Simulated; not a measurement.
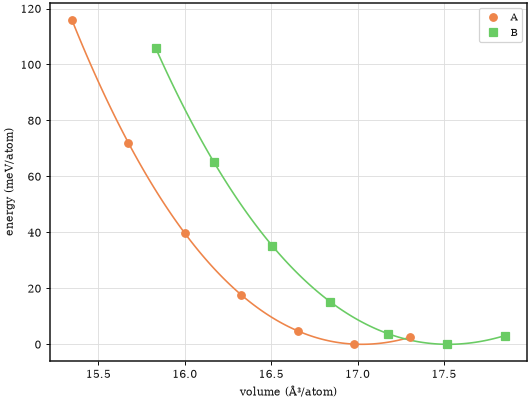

The figure compares two calculations of the energy against volume, each curve from its own zero. The first is for YPt₃, space group Pm-3m (No. 221).

The cell holds 4 atoms.

Calculation: plane-wave DFT, no spin polarisation; energies at scaled volumes of the given cell, shape and fractions fixed, counted from the fit's minimum, third-order Birch-Murnaghan fit. Level: PBE.

k mesh 7×7×7; occupations Fermi–Dirac; smearing width 0.05 eV; potentials built-in PAW; wave cutoff 420 eV; density cutoff 1680 eV.

In the second, Y is replaced by Lu on all its sites, which gives LuPt₃ in the same structure. The second calculation uses k mesh 7×7×7.

Which of A and B is the second calculation, and what did the change do?

A. The equilibrium volume falls from 17.52 to 17.02 Å³/atom (−2.9 %) and the bulk modulus rises from 169 to 182 GPa (+7.7 %).

For both, limits of the calculation: spin-orbit coupling left out, heavy elements.

V0 and the bulk modulus come from third-order Birch–Murnaghan fits.

Cost: of two timed runs behind this (PBE equation of state; inputs of 4 atoms), the shorter took 12 s of wall time and the longer 20 s, on 2 threads of Arm Neoverse V1 or Intel Xeon at 2.7 GHz. The hosts were shared with other jobs. The program was a development build.
